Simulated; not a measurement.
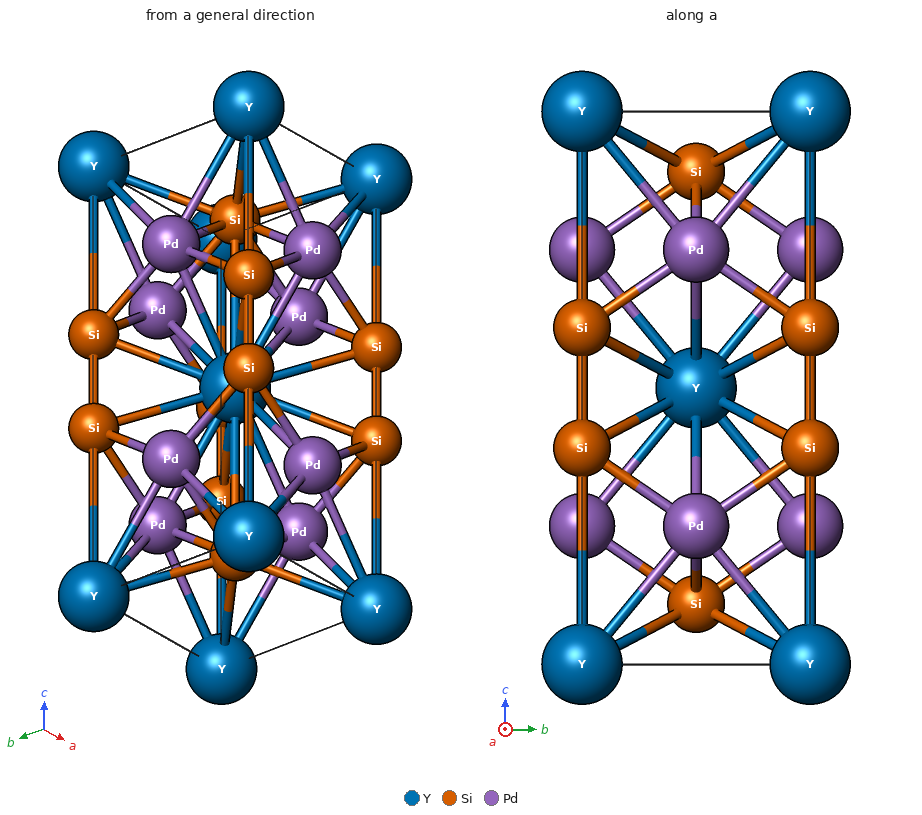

Shown here is a ball-and-stick view of the crystal, taken from a general direction and along the a axis. The frame is the conventional unit cell; atoms at its boundary are shown with their periodic copies.

Read off the composition.

YSi2Pd2. The cell holds 2 Y, 4 Si, 4 Pd, counting shared atoms by their share.

What are the crystal system and the lattice centring?

Body-centred tetragonal.

Determine the space group.

I4/mmm (No. 139), with Y on 2a, Si on 4e and Pd on 4d.

Identify the structure type.

ThCr₂Si₂ type.

The model was built from a structure as deposited in the Crystallography Open Database. The cell was then strained or its atoms displaced on purpose. It went into a calculation with the program.

At this level of theory the cell isn't at rest (compressed, at 13 GPa and force components up to 2.3 eV/Å), so its distances can differ from those at equilibrium, the more so the softer the solid.

Timing: the PBEsol single point behind this (5 atoms in its input) took 24 s (wall time) on one thread (processor not recorded). The program was a development build.
